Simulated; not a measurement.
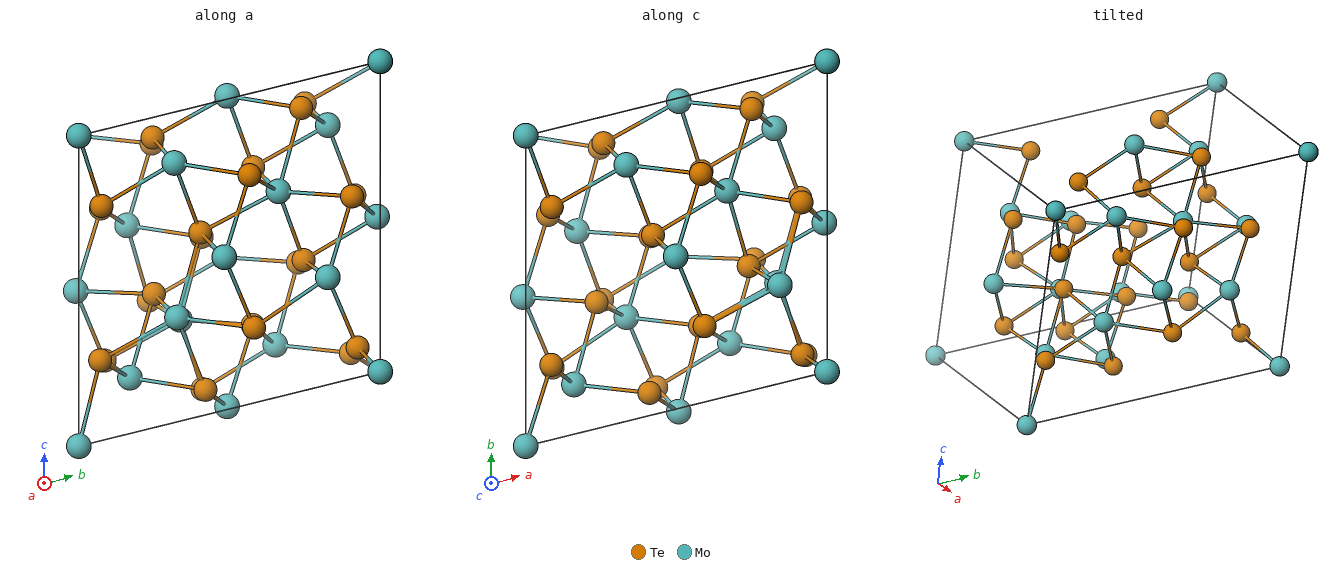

View along the a axis, along the c axis and slightly off an axis, drawn as a ball-and-stick model. The parallelepiped is the simulation cell. Cell: a = 10.344 Å, b = 10.344 Å, c = 10.344 Å, α = 71.64°, β = 71.64°, γ = 71.64°.

Notes on the structure:

- Chemical formula Te$_{24}$Mo$_{13}$.
- One cell contains 24 Te, 13 Mo, 37 atoms in all.
- About every Mo there are six Te in a trigonal prismatic arrangement at about 2.7 to 2.8 Å. Some metal-metal contacts may not be counted.
- The bonds build a three-dimensional framework.

The starting point was a structure listed in the Materials Project, repeated into a supercell with a point defect put in. The atoms were relaxed in a fixed cell with DFT PBE+D3(BJ), scalar-relativistic, plane waves, PAW.

Run time: the PBE+D3(BJ) relaxation behind this (37 atoms in its input) needed 3.5 min of wall time on 4 threads of Intel Xeon 6975P-C (Granite Rapids), with a peak memory of 6.3 GiB. The host was shared, so the time is rough. The program was a development build.
